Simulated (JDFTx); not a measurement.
## Electronic-structure run, with input and output: ZnSe

System: ZnSe (F-43m, 2 atoms in the cell).
Method: Kohn-Sham DFT of a periodic cell, r2SCAN, SG15-PBE-1.2, no spin polarisation (JDFTx 1.7.0 (patched build)).

The structure derives from an entry of the Crystallography Open Database.

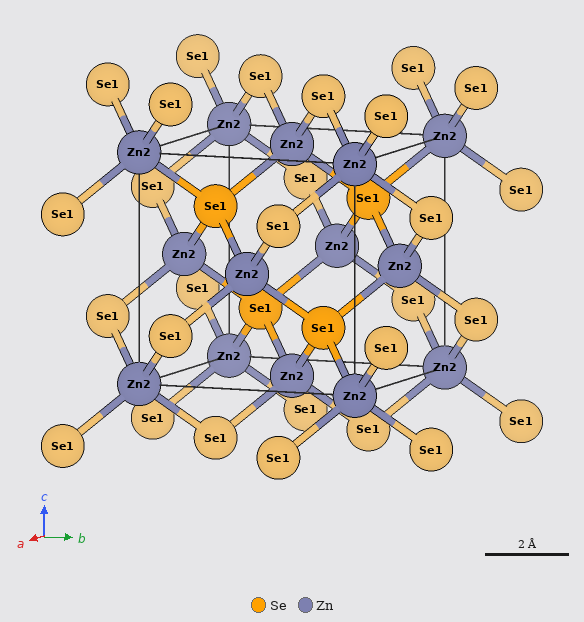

Fig. 1: The structure (ball-and-stick view of the cell 4 times as large as that of the calculation, set on its symmetry axes, seen slightly off an axis; neighbours outside the cell are drawn fainter; atoms are numbered from 1 in the order of the input).

Input file:
```
lattice \
    0.0000000000     2.8338000000     2.8338000000 \
    2.8338000000     0.0000000000     2.8338000000 \
    2.8338000000     2.8338000000     0.0000000000
latt-scale 1.889726124626 1.889726124626 1.889726124626
coords-type Lattice
ion Se     0.7500000000     0.7500000000     0.7500000000 1
ion Zn     0.0000000000     0.0000000000     0.0000000000 1

ion-species pseudo/Se.upf
ion-species pseudo/Zn.upf
elec-cutoff 40 320
elec-ex-corr mgga-x-r2scan mgga-c-r2scan
elec-smearing Fermi 0.0018374661
elec-n-bands 19
electronic-minimize nIterations 30 energyDiffThreshold 1e-06
davidson-band-ratio 1.3
forces-output-coords Cartesian
include path.kpoints
symmetries none
fix-electron-density run.$VAR

dump-name bands.$VAR
dump End Ecomponents EigStats BandEigs Kpoints Forces
```

File path.kpoints:
```
kpoint +0.0000000000 +0.0000000000 +0.0000000000 0.020000000000
kpoint +0.0714285714 +0.0000000000 +0.0714285714 0.020000000000
kpoint +0.1428571429 +0.0000000000 +0.1428571429 0.020000000000
kpoint +0.2142857143 +0.0000000000 +0.2142857143 0.020000000000
kpoint +0.2857142857 +0.0000000000 +0.2857142857 0.020000000000
kpoint +0.3571428571 +0.0000000000 +0.3571428571 0.020000000000
kpoint +0.4285714286 +0.0000000000 +0.4285714286 0.020000000000
kpoint +0.5000000000 +0.0000000000 +0.5000000000 0.020000000000
kpoint +0.5000000000 +0.0833333333 +0.5833333333 0.020000000000
kpoint +0.5000000000 +0.1666666667 +0.6666666667 0.020000000000
kpoint +0.5000000000 +0.2500000000 +0.7500000000 0.020000000000
kpoint +0.4375000000 +0.3125000000 +0.7500000000 0.020000000000
kpoint +0.3750000000 +0.3750000000 +0.7500000000 0.020000000000
kpoint +0.3281250000 +0.3281250000 +0.6562500000 0.020000000000
kpoint +0.2812500000 +0.2812500000 +0.5625000000 0.020000000000
kpoint +0.2343750000 +0.2343750000 +0.4687500000 0.020000000000
kpoint +0.1875000000 +0.1875000000 +0.3750000000 0.020000000000
kpoint +0.1406250000 +0.1406250000 +0.2812500000 0.020000000000
kpoint +0.0937500000 +0.0937500000 +0.1875000000 0.020000000000
kpoint +0.0468750000 +0.0468750000 +0.0937500000 0.020000000000
kpoint +0.0000000000 +0.0000000000 +0.0000000000 0.020000000000
kpoint +0.0833333333 +0.0833333333 +0.0833333333 0.020000000000
kpoint +0.1666666667 +0.1666666667 +0.1666666667 0.020000000000
kpoint +0.2500000000 +0.2500000000 +0.2500000000 0.020000000000
kpoint +0.3333333333 +0.3333333333 +0.3333333333 0.020000000000
kpoint +0.4166666667 +0.4166666667 +0.4166666667 0.020000000000
kpoint +0.5000000000 +0.5000000000 +0.5000000000 0.020000000000
kpoint +0.5250000000 +0.4500000000 +0.5250000000 0.020000000000
kpoint +0.5500000000 +0.4000000000 +0.5500000000 0.020000000000
kpoint +0.5750000000 +0.3500000000 +0.5750000000 0.020000000000
kpoint +0.6000000000 +0.3000000000 +0.6000000000 0.020000000000
kpoint +0.6250000000 +0.2500000000 +0.6250000000 0.020000000000
kpoint +0.5625000000 +0.2500000000 +0.6875000000 0.020000000000
kpoint +0.5000000000 +0.2500000000 +0.7500000000 0.020000000000
kpoint +0.5000000000 +0.2916666667 +0.7083333333 0.020000000000
kpoint +0.5000000000 +0.3333333333 +0.6666666667 0.020000000000
kpoint +0.5000000000 +0.3750000000 +0.6250000000 0.020000000000
kpoint +0.5000000000 +0.4166666667 +0.5833333333 0.020000000000
kpoint +0.5000000000 +0.4583333333 +0.5416666667 0.020000000000
kpoint +0.5000000000 +0.5000000000 +0.5000000000 0.020000000000
kpoint +0.4791666667 +0.4791666667 +0.5416666667 0.020000000000
kpoint +0.4583333333 +0.4583333333 +0.5833333333 0.020000000000
kpoint +0.4375000000 +0.4375000000 +0.6250000000 0.020000000000
kpoint +0.4166666667 +0.4166666667 +0.6666666667 0.020000000000
kpoint +0.3958333333 +0.3958333333 +0.7083333333 0.020000000000
kpoint +0.3750000000 +0.3750000000 +0.7500000000 0.020000000000
kpoint +0.6250000000 +0.2500000000 +0.6250000000 0.020000000000
kpoint +0.5833333333 +0.1666666667 +0.5833333333 0.020000000000
kpoint +0.5416666667 +0.0833333333 +0.5416666667 0.020000000000
kpoint +0.5000000000 +0.0000000000 +0.5000000000 0.020000000000
```

Hardware: 1 thread of Arm Neoverse V1, 24 GiB of memory available, shared host.

Command:
```bash
jdftx -c 1 -i bands.in -o bands.out
```

Log:
```
*************** JDFTx 1.7.0 (patched build) ***************

Input parsed successfully to the following command list (including defaults):
[... the input with its defaults ...]

---------- Initializing the Grid ----------
R =
[            0      5.35511      5.35511  ]
[      5.35511            0      5.35511  ]
[      5.35511      5.35511            0  ]
unit cell volume = 307.138
G =
[  -0.586654   0.586654   0.586654  ]
[   0.586654  -0.586654   0.586654  ]
[   0.586654   0.586654  -0.586654  ]
Minimum fftbox size, Smin = [  64  64  64  ]
Chosen fftbox size, S = [  64  64  64  ]

---------- Initializing tighter grid for wavefunction operations ----------
R =
[            0      5.35511      5.35511  ]
[      5.35511            0      5.35511  ]
[      5.35511      5.35511            0  ]
unit cell volume = 307.138
G =
[  -0.586654   0.586654   0.586654  ]
[   0.586654  -0.586654   0.586654  ]
[   0.586654   0.586654  -0.586654  ]
Minimum fftbox size, Smin = [  44  44  44  ]
Chosen fftbox size, S = [  48  48  48  ]

---------- Exchange Correlation functional ----------
Initialized LibXC exchange functional 'Re-regularized SCAN exchange by Furness et al'
Initialized LibXC correlation functional 'Re-regularized SCAN correlation by Furness et al'

---------- Setting up pseudopotentials ----------
Width of ionic core gaussian charges (only for fluid interactions / plotting) set to 0

Reading pseudopotential file 'pseudo/Se.upf':
  'Se' pseudopotential, 'PBE' functional
  Generated using ONCVPSP code by D. R. Hamann
  6 valence electrons, 0 orbitals, 6 projectors, 602 radial grid points, with lMax = 2
  Core radius for overlap checks: 2.56 bohrs.

Reading pseudopotential file 'pseudo/Zn.upf':
  'Zn' pseudopotential, 'PBE' functional
  Generated using ONCVPSP code by D. R. Hamann
  20 valence electrons, 0 orbitals, 6 projectors, 602 radial grid points, with lMax = 2
  Core radius for overlap checks: 1.85 bohrs.

Initialized 2 species with 2 total atoms.

Folded 50 k-points by 1x1x1 to 50 k-points.

---------- Setting up k-points, bands, fillings ----------
No reducable k-points.
Computing the number of bands and number of electrons
Calculating initial fillings.
nElectrons:  26.000000   nBands: 19   nStates: 50

----- Setting up reduced wavefunction bases (one per k-point) -----
average nbasis = 3713.500 , ideal nbasis = 3711.233

---------- Setting up ewald sum ----------
Optimum gaussian width for ewald sums = 2.432196 bohr.
Real space sum over 1331 unit cells with max indices [  5  5  5  ]
Reciprocal space sum over 2197 terms with max indices [  6  6  6  ]

---------- Allocating electronic variables ----------
Reading n from file 'run.n' ... done
Reading tau from file 'run.tau' ... done
Initializing wave functions:  (No orbitals for LCAO)  bandwidth-limited random numbers

----------- Band structure minimization -------------
Minimization will be done independently for each quantum number.

---- Minimization of quantum number:     0  [ +0.0000000 +0.0000000 +0.0000000 ]  0.040000000 ----
BandDavidson: Iter:   0  Eband: +0.438282396874833
BandDavidson: Iter:   1  Eband: +0.010320169576466  dEband: -4.279622e-01
BandDavidson: Iter:   2  Eband: -0.207568177980737  dEband: -2.178883e-01
BandDavidson: Iter:   3  Eband: -0.299982452409276  dEband: -9.241427e-02
[... 804 lines of inner loops ...]
BandDavidson: Iter:  12  Eband: -0.359258138147176  dEband: -1.645143e-06
BandDavidson: Iter:  13  Eband: -0.359258536313562  dEband: -3.981664e-07
BandDavidson: Converged (dEband<1.000000e-06)
	FillingsUpdate:  mu: +0.283007530  nElectrons: 26.000000

Dumping 'bands.eigStats' ...
	eMin: -4.495039 at state 21 ( [ +0.083333 +0.083333 +0.083333 ] spin 0 )
	HOMO: +0.249160 at state 0 ( [ +0.000000 +0.000000 +0.000000 ] spin 0 )
	mu  : +0.283008
	LUMO: +0.314461 at state 0 ( [ +0.000000 +0.000000 +0.000000 ] spin 0 )
	eMax: +0.786485 at state 49 ( [ +0.500000 +0.000000 +0.500000 ] spin 0 )
	HOMO-LUMO gap: +0.065301
	Optical gap  : +0.065301 at state 0 ( [ +0.000000 +0.000000 +0.000000 ] spin 0 )
Done!
```

Key numbers:

- outcome: converged
- space group (tolerance 0.01 Å): F-43m (216)
- electrons treated: 26
- gap on the band path: 1.78 eV
- wall time: 4.2 min
- peak memory: 0.13 GiB

Points of doubt noted for this run: coarse mesh; metagga forces on grid.
